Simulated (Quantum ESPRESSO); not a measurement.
**Run report: PbS, band-structure run (part 1 of 2)**

- system: PbS (2 atoms in the cell)
- method: Kohn-Sham DFT of a periodic cell, vdW-DF-cx, PseudoDojo 0.4.1 SR PBE standard, no spin polarisation (Quantum ESPRESSO 7.5)

The structure derives from an entry of the Crystallography Open Database.

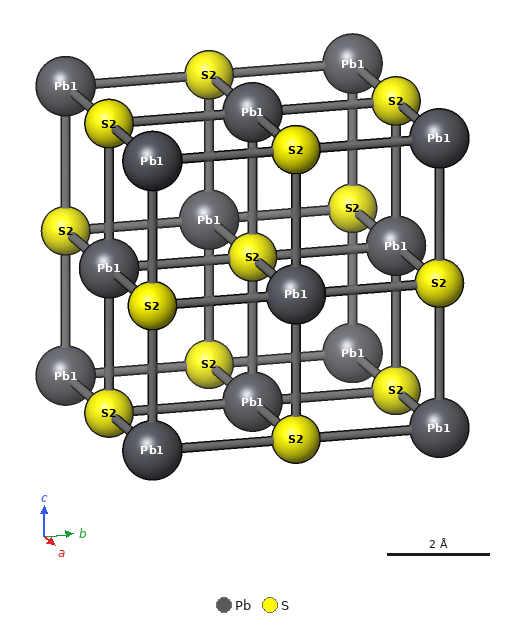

**Figure 1.** The input geometry (ball-and-stick view of the cell 4 times as large as that of the calculation, set on its symmetry axes, seen slightly off an axis; atoms are numbered from 1 in the order of the input). An atom can appear more than once, as a periodic image.

**Summary**

| quantity | value |
| --- | --- |
| outcome | converged |
| space group (tolerance 0.01 Å) | Fm-3m (225) |
| electrons treated | 20 |
| free energy | −2214.9045 eV |
| gap on the k-point mesh | 0.33 eV |
| gap on the band path | 0.33 eV |
| pressure | −0.17 GPa |
| largest force (length of the vector) | under 0.001 eV/Å |
| hardware | 1 thread of INTEL XEON PLATINUM @ 2.30GHz (Emerald Rapids), 24 GiB of memory available, shared host |
| wall time | 5.2 min |
| peak memory | 0.11 GiB |

**Notes**

Further notes kept with the run: potentials made for another functional. Points of doubt noted for this run: potentials made for another functional. Spin–orbit coupling is left out, which matters for Pb.

**Input**
```
&CONTROL
  calculation = 'scf'
  prefix = 'pwscf'
  outdir = './tmp'
  pseudo_dir = './pseudo'
  tprnfor = .true.
  tstress = .true.
  disk_io = 'low'
/
&SYSTEM
  ibrav = 0
  nat = 2
  ntyp = 2
  ecutwfc = 56
  nbnd = 16
  input_dft = 'vdw-df-cx'
  occupations = 'smearing'
  smearing = 'fd'
  degauss = 0.00367493
/
&ELECTRONS
  conv_thr = 4d-10
  electron_maxstep = 120
  mixing_beta = 0.5
/
ATOMIC_SPECIES
Pb   207.2000 Pb.upf
S     32.0600 S.upf
CELL_PARAMETERS angstrom
   0.0000000000    2.9657500000    2.9657500000
   2.9657500000    0.0000000000    2.9657500000
   2.9657500000    2.9657500000    0.0000000000
ATOMIC_POSITIONS angstrom
Pb     0.0000000000    0.0000000000    0.0000000000
S      2.9657500000    2.9657500000    2.9657500000
K_POINTS automatic
8 8 8 0 0 0
```

**File pp_density.in**
```
&INPUTPP
  prefix = 'pwscf'
  outdir = './tmp'
  filplot = 'density.dat'
  plot_num = 0
/
&PLOT
  nfile = 1
  filepp(1) = 'density.dat'
  iflag = 3
  output_format = 6
  fileout = 'density.cube'
/
```

**File pp_potential.in**
```
&INPUTPP
  prefix = 'pwscf'
  outdir = './tmp'
  filplot = 'potential.dat'
  plot_num = 11
/
&PLOT
  nfile = 1
  filepp(1) = 'potential.dat'
  iflag = 3
  output_format = 6
  fileout = 'potential.cube'
/
```

**File pp_elf.in**
```
&INPUTPP
  prefix = 'pwscf'
  outdir = './tmp'
  filplot = 'elf.dat'
  plot_num = 8
/
&PLOT
  nfile = 1
  filepp(1) = 'elf.dat'
  iflag = 3
  output_format = 6
  fileout = 'elf.cube'
/
```

**File bands.in**
```
&CONTROL
  calculation = 'bands'
  prefix = 'pwscf'
  outdir = './tmp'
  pseudo_dir = './pseudo'
  disk_io = 'low'
  verbosity = 'high'
/
&SYSTEM
  ibrav = 0
  nat = 2
  ntyp = 2
  ecutwfc = 56
  nbnd = 16
  input_dft = 'vdw-df-cx'
  occupations = 'smearing'
  smearing = 'fd'
  degauss = 0.00367493
/
&ELECTRONS
  conv_thr = 1d-08
  electron_maxstep = 120
  mixing_beta = 0.5
  diago_full_acc = .true.
/
ATOMIC_SPECIES
Pb   207.2000 Pb.upf
S     32.0600 S.upf
CELL_PARAMETERS angstrom
   0.0000000000    2.9657500000    2.9657500000
   2.9657500000    0.0000000000    2.9657500000
   2.9657500000    2.9657500000    0.0000000000
ATOMIC_POSITIONS angstrom
Pb     0.0000000000    0.0000000000    0.0000000000
S      2.9657500000    2.9657500000    2.9657500000
K_POINTS crystal
60
 0.0000000000  0.0000000000  0.0000000000 1
 0.0625000000  0.0000000000  0.0625000000 1
 0.1250000000  0.0000000000  0.1250000000 1
 0.1875000000  0.0000000000  0.1875000000 1
 0.2500000000  0.0000000000  0.2500000000 1
 0.3125000000  0.0000000000  0.3125000000 1
 0.3750000000  0.0000000000  0.3750000000 1
 0.4375000000  0.0000000000  0.4375000000 1
 0.5000000000  0.0000000000  0.5000000000 1
 0.5000000000  0.0625000000  0.5625000000 1
 0.5000000000  0.1250000000  0.6250000000 1
 0.5000000000  0.1875000000  0.6875000000 1
 0.5000000000  0.2500000000  0.7500000000 1
 0.4375000000  0.3125000000  0.7500000000 1
 0.3750000000  0.3750000000  0.7500000000 1
 0.3375000000  0.3375000000  0.6750000000 1
 0.3000000000  0.3000000000  0.6000000000 1
 0.2625000000  0.2625000000  0.5250000000 1
 0.2250000000  0.2250000000  0.4500000000 1
 0.1875000000  0.1875000000  0.3750000000 1
 0.1500000000  0.1500000000  0.3000000000 1
 0.1125000000  0.1125000000  0.2250000000 1
 0.0750000000  0.0750000000  0.1500000000 1
 0.0375000000  0.0375000000  0.0750000000 1
 0.0000000000  0.0000000000  0.0000000000 1
 0.0625000000  0.0625000000  0.0625000000 1
 0.1250000000  0.1250000000  0.1250000000 1
 0.1875000000  0.1875000000  0.1875000000 1
 0.2500000000  0.2500000000  0.2500000000 1
 0.3125000000  0.3125000000  0.3125000000 1
 0.3750000000  0.3750000000  0.3750000000 1
 0.4375000000  0.4375000000  0.4375000000 1
 0.5000000000  0.5000000000  0.5000000000 1
 0.5250000000  0.4500000000  0.5250000000 1
 0.5500000000  0.4000000000  0.5500000000 1
 0.5750000000  0.3500000000  0.5750000000 1
 0.6000000000  0.3000000000  0.6000000000 1
 0.6250000000  0.2500000000  0.6250000000 1
 0.5833333333  0.2500000000  0.6666666667 1
 0.5416666667  0.2500000000  0.7083333333 1
 0.5000000000  0.2500000000  0.7500000000 1
 0.5000000000  0.2857142857  0.7142857143 1
 0.5000000000  0.3214285714  0.6785714286 1
 0.5000000000  0.3571428571  0.6428571429 1
 0.5000000000  0.3928571429  0.6071428571 1
 0.5000000000  0.4285714286  0.5714285714 1
 0.5000000000  0.4642857143  0.5357142857 1
 0.5000000000  0.5000000000  0.5000000000 1
 0.4821428571  0.4821428571  0.5357142857 1
 0.4642857143  0.4642857143  0.5714285714 1
 0.4464285714  0.4464285714  0.6071428571 1
 0.4285714286  0.4285714286  0.6428571429 1
 0.4107142857  0.4107142857  0.6785714286 1
 0.3928571429  0.3928571429  0.7142857143 1
 0.3750000000  0.3750000000  0.7500000000 1
 0.6250000000  0.2500000000  0.6250000000 1
 0.5937500000  0.1875000000  0.5937500000 1
 0.5625000000  0.1250000000  0.5625000000 1
 0.5312500000  0.0625000000  0.5312500000 1
 0.5000000000  0.0000000000  0.5000000000 1
```

Run as:
```bash
OMP_NUM_THREADS=1 pw.x -in pw.in > pw.out
OMP_NUM_THREADS=1 pp.x -in pp_density.in > pp_density.out
OMP_NUM_THREADS=1 pp.x -in pp_potential.in > pp_potential.out
OMP_NUM_THREADS=1 pp.x -in pp_elf.in > pp_elf.out
OMP_NUM_THREADS=1 pw.x -in bands.in > bands.out
```

**What the program printed**
```
This program is part of the open-source Quantum ESPRESSO suite
     for quantum simulation of materials; please cite
         "P. Giannozzi et al., J. Phys.:Condens. Matter 21 395502 (2009);
         "P. Giannozzi et al., J. Phys.:Condens. Matter 29 465901 (2017);
         "P. Giannozzi et al., J. Chem. Phys. 152 154105 (2020);
          URL
     in publications or presentations arising from this work. More details at

     IMPORTANT: XC functional enforced from input :
     Exchange-correlation= VDW-DF-CX
                           (   1   4  27   0   1   0   0)
     Any further DFT definition will be discarded
     Please, verify this is what you really want

     Message from routine setup:
     using ibrav=0 with symmetry is DISCOURAGED, use correct ibrav instead

     G-vector sticks info
     --------------------
     sticks:   dense  smooth     PW     G-vecs:    dense   smooth      PW
     Sum         955     955    295                19891    19891    3287

     Using Slab Decomposition

     bravais-lattice index     =            0
     lattice parameter (alat)  =       7.9259  a.u.
     unit-cell volume          =     352.0710 (a.u.)^3
     number of atoms/cell      =            2
     number of atomic types    =            2
     number of electrons       =        20.00
     number of Kohn-Sham states=           16
     kinetic-energy cutoff     =      56.0000  Ry
     charge density cutoff     =     224.0000  Ry
     scf convergence threshold =      4.0E-10
     mixing beta               =       0.5000
     number of iterations used =            8  plain     mixing
     Exchange-correlation= VDW-DF-CX
                           (   1   4  27   0   1   0   0)

     celldm(1)=   7.925897  celldm(2)=   0.000000  celldm(3)=   0.000000
     celldm(4)=   0.000000  celldm(5)=   0.000000  celldm(6)=   0.000000

     crystal axes: (cart. coord. in units of alat)
               a(1) = (   0.000000   0.707107   0.707107 )
               a(2) = (   0.707107   0.000000   0.707107 )
               a(3) = (   0.707107   0.707107   0.000000 )

     reciprocal axes: (cart. coord. in units 2 pi/alat)
               b(1) = ( -0.707107  0.707107  0.707107 )
               b(2) = (  0.707107 -0.707107  0.707107 )
               b(3) = (  0.707107  0.707107 -0.707107 )

     PseudoPot. # 1 for Pb read from file:
     Pb.upf
     Pseudo is Norm-conserving + core correction, Zval = 14.0
     Generated using ONCVPSP code by D. R. Hamann
     Using radial grid of 1678 points,  6 beta functions with:
                l(1) =   0
                l(2) =   0
                l(3) =   1
                l(4) =   1
                l(5) =   2
                l(6) =   2

     PseudoPot. # 2 for S  read from file:
     S.upf
     Pseudo is Norm-conserving + core correction, Zval =  6.0
     Generated using ONCVPSP code by D. R. Hamann
     Using radial grid of 1146 points,  6 beta functions with:
                l(1) =   0
                l(2) =   0
                l(3) =   1
                l(4) =   1
                l(5) =   2
                l(6) =   2

     atomic species   valence    mass     pseudopotential
     Pb               14.00   207.20000     Pb( 1.00)
     S                 6.00    32.06000     S ( 1.00)

     48 Sym. Ops., with inversion, found

   Cartesian axes

     site n.     atom                  positions (alat units)
         1        Pb     tau(   1) = (   0.0000000   0.0000000   0.0000000  )
         2        S      tau(   2) = (   0.7071068   0.7071068   0.7071068  )

     number of k points=    29  Fermi-Dirac smearing, width (Ry)=  0.0037
                       cart. coord. in units 2pi/alat
        k(    1) = (   0.0000000   0.0000000   0.0000000), wk =   0.0039062
        k(    2) = (   0.0883883   0.0883883  -0.0883883), wk =   0.0312500
        k(    3) = (   0.1767767   0.1767767  -0.1767767), wk =   0.0312500
        k(    4) = (   0.2651650   0.2651650  -0.2651650), wk =   0.0312500
        k(    5) = (  -0.3535534  -0.3535534   0.3535534), wk =   0.0156250
        k(    6) = (   0.1767767   0.0000000   0.0000000), wk =   0.0234375
        k(    7) = (   0.2651650   0.0883883  -0.0883883), wk =   0.0937500
        k(    8) = (   0.3535534   0.1767767  -0.1767767), wk =   0.0937500
        k(    9) = (  -0.2651650  -0.4419417   0.4419417), wk =   0.0937500
        k(   10) = (  -0.1767767  -0.3535534   0.3535534), wk =   0.0937500
        k(   11) = (  -0.0883883  -0.2651650   0.2651650), wk =   0.0937500
        k(   12) = (   0.0000000  -0.1767767   0.1767767), wk =   0.0468750
        k(   13) = (   0.3535534   0.0000000   0.0000000), wk =   0.0234375
        k(   14) = (   0.4419417   0.0883883  -0.0883883), wk =   0.0937500
        k(   15) = (  -0.1767767  -0.5303301   0.5303301), wk =   0.0937500
        k(   16) = (  -0.0883883  -0.4419417   0.4419417), wk =   0.0937500
        k(   17) = (   0.0000000  -0.3535534   0.3535534), wk =   0.0468750
        k(   18) = (   0.5303301  -0.0000000   0.0000000), wk =   0.0234375
        k(   19) = (  -0.0883883  -0.6187184   0.6187184), wk =   0.0937500
        k(   20) = (   0.0000000  -0.5303301   0.5303301), wk =   0.0468750
        k(   21) = (  -0.7071068   0.0000000   0.0000000), wk =   0.0117188
        k(   22) = (   0.3535534   0.1767767   0.0000000), wk =   0.0937500
        k(   23) = (  -0.2651650  -0.4419417   0.6187184), wk =   0.1875000
        k(   24) = (  -0.1767767  -0.3535534   0.5303301), wk =   0.0937500
        k(   25) = (  -0.1767767  -0.5303301   0.7071068), wk =   0.0937500
        k(   26) = (  -0.0883883  -0.4419417   0.6187184), wk =   0.1875000
        k(   27) = (   0.0000000  -0.3535534   0.5303301), wk =   0.0937500
        k(   28) = (  -0.7071068   0.1767767  -0.0000000), wk =   0.0468750
        k(   29) = (  -0.7071068   0.3535534   0.0000000), wk =   0.0234375

     Dense  grid:    19891 G-vectors     FFT dimensions: (  40,  40,  40)

     Initial potential from superposition of free atoms

     starting charge      19.9978, renormalised to      20.0000

     %%%%%%%%%%%%%%%%%%%%%%%%%%%%%%%%%%%%%%%%%%%%%%%%%%%%%%%%%%%%%%%%%%%%%%%%
     %                                                                      %
     % You are using vdW-DF, which was implemented by the Thonhauser group. %
     % Please cite the following two papers that made this development      %
     % possible and the two reviews that describe the various versions:     %
     %                                                                      %
     %   T. Thonhauser et al., PRL 115, 136402 (2015).                      %
     %   T. Thonhauser et al., PRB 76, 125112 (2007).                       %
     %   K. Berland et al., Rep. Prog. Phys. 78, 066501 (2015).             %
     %   D.C. Langreth et al., J. Phys.: Condens. Matter 21, 084203 (2009). %
     %                                                                      %
     % If you are calculating stress with vdW-DF, please also cite:         %
     %                                                                      %
     %   R. Sabatini et al., J. Phys.: Condens. Matter 24, 424209 (2012).   %
     %                                                                      %
     %%%%%%%%%%%%%%%%%%%%%%%%%%%%%%%%%%%%%%%%%%%%%%%%%%%%%%%%%%%%%%%%%%%%%%%%

     %%%%%%%%%%%%%%%%%%%%%%%%%%%%%%%%%%%%%%%%%%%%%%%%%%%%%%%%%%%%%%%%%%%%%%%%
     %                                                                      %
     %  vdW-DF NEWS:                                                        %
     %                                                                      %
     %  * vdW-DF3 is now available. DOI: 10.1021/acs.jctc.0c00471           %
     %    use with input_dft = 'vdW-DF3-opt1' or 'vdW-DF3-opt2'             %
     %                                                                      %
     %  * Unscreened and range-separated hybrid vdW-DF-cx functionals       %
     %    DOI: 10.1063/1.4986522 and 10.1088/1361-648X/ac2ad2               %
     %    use with input_dft = 'vdW-DF-cx0'    and 'vdW-DF-ahcx'            %
     %  * Unscreened and range-separated hybrid vdW-DF2-b86r functionals    %
     %    DOI: 10.1063/1.4986522 and DOI: 10.1103/PhysRevX.12.041003        %
     %    use with input_dft = 'vdW-DF2-br0' and 'vdW-DF2-ahbr'             %
     %                                                                      %
     %%%%%%%%%%%%%%%%%%%%%%%%%%%%%%%%%%%%%%%%%%%%%%%%%%%%%%%%%%%%%%%%%%%%%%%%

     Starting wfcs are   13 randomized atomic wfcs +    3 random wfcs

     Self-consistent Calculation

     iteration #  1     ecut=    56.00 Ry     beta= 0.50
     Davidson diagonalization with overlap
     ethr =  1.00E-02,  avg # of iterations =  5.6

     Threshold (ethr) on eigenvalues was too large:
     Diagonalizing with lowered threshold

     Davidson diagonalization with overlap
     ethr =  5.70E-04,  avg # of iterations =  1.5

     total energy              =    -162.75878934 Ry
     estimated scf accuracy    <       0.11068633 Ry

     iteration #  2     ecut=    56.00 Ry     beta= 0.50
     Davidson diagonalization with overlap
     ethr =  5.53E-04,  avg # of iterations =  3.0

     total energy              =    -162.78923367 Ry
     estimated scf accuracy    <       0.01648127 Ry

     iteration #  3     ecut=    56.00 Ry     beta= 0.50
     Davidson diagonalization with overlap
     ethr =  8.24E-05,  avg # of iterations =  3.2

     total energy              =    -162.79241406 Ry
     estimated scf accuracy    <       0.00090406 Ry

     iteration #  4     ecut=    56.00 Ry     beta= 0.50
     Davidson diagonalization with overlap
     ethr =  4.52E-06,  avg # of iterations =  5.6

     total energy              =    -162.79247323 Ry
     estimated scf accuracy    <       0.00001618 Ry

     iteration #  5     ecut=    56.00 Ry     beta= 0.50
     Davidson diagonalization with overlap
     ethr =  8.09E-08,  avg # of iterations =  2.7

     total energy              =    -162.79247480 Ry
     estimated scf accuracy    <       0.00000268 Ry

     iteration #  6     ecut=    56.00 Ry     beta= 0.50
     Davidson diagonalization with overlap
     ethr =  1.34E-08,  avg # of iterations =  2.1

     total energy              =    -162.79247545 Ry
     estimated scf accuracy    <       0.00000074 Ry

     iteration #  7     ecut=    56.00 Ry     beta= 0.50
     Davidson diagonalization with overlap
     ethr =  3.71E-09,  avg # of iterations =  1.1

     total energy              =    -162.79247546 Ry
     estimated scf accuracy    <       0.00000011 Ry

     iteration #  8     ecut=    56.00 Ry     beta= 0.50
     Davidson diagonalization with overlap
     ethr =  5.47E-10,  avg # of iterations =  2.0

     total energy              =    -162.79247548 Ry
     estimated scf accuracy    <          1.0E-09 Ry

     iteration #  9     ecut=    56.00 Ry     beta= 0.50
     Davidson diagonalization with overlap
     ethr =  5.19E-12,  avg # of iterations =  3.9

     total energy              =    -162.79247548 Ry
     estimated scf accuracy    <          1.1E-09 Ry

     iteration # 10     ecut=    56.00 Ry     beta= 0.50
     Davidson diagonalization with overlap
     ethr =  5.19E-12,  avg # of iterations =  2.0

     End of self-consistent calculation

          k = 0.0000 0.0000 0.0000 (  2445 PWs)   bands (ev):

    -8.1381  -8.1381  -8.1381  -8.1208  -8.1208  -4.9966   2.5035   6.4531
     6.4531   6.4531  13.7241  13.7241  13.7241  15.2973  15.2973  15.2973

          k = 0.0884 0.0884-0.0884 (  2508 PWs)   bands (ev):

    -8.1374  -8.1351  -8.1351  -8.1217  -8.1217  -4.8622   2.0561   6.4946
     6.4946   6.7817  12.5225  12.9553  12.9553  15.2617  15.6677  15.6677

          k = 0.1768 0.1768-0.1768 (  2511 PWs)   bands (ev):

    -8.1411  -8.1411  -8.1361  -8.1103  -8.1103  -4.4878   1.0883   6.6131
     6.6131   7.4257  10.9055  11.7542  11.7542  15.4516  16.5270  16.5270

          k = 0.2652 0.2652-0.2652 (  2488 PWs)   bands (ev):

    -8.1513  -8.1513  -8.1354  -8.0946  -8.0946  -3.9989   0.1286   6.7673
     6.7673   8.0583   9.6578  10.8445  10.8445  16.3197  17.7679  17.7679

          k =-0.3536-0.3536 0.3536 (  2488 PWs)   bands (ev):

    -8.1556  -8.1556  -8.1352  -8.0879  -8.0879  -3.7332  -0.3103   6.8464
     6.8464   8.5865   8.9131  10.5009  10.5009  17.2518  18.7304  18.7308

          k = 0.1768 0.0000 0.0000 (  2533 PWs)   bands (ev):

    -8.1419  -8.1335  -8.1294  -8.1294  -8.1170  -4.8150   1.9996   6.2501
     6.2501   7.2445  11.5841  13.4097  13.4097  14.3861  16.4308  16.4308

          k = 0.2652 0.0884-0.0884 (  2518 PWs)   bands (ev):

    -8.1505  -8.1417  -8.1282  -8.1189  -8.1069  -4.5147   1.3557   6.1413
     6.2178   7.5953  10.5522  12.5595  12.8212  14.4987  16.9238  17.2492
```
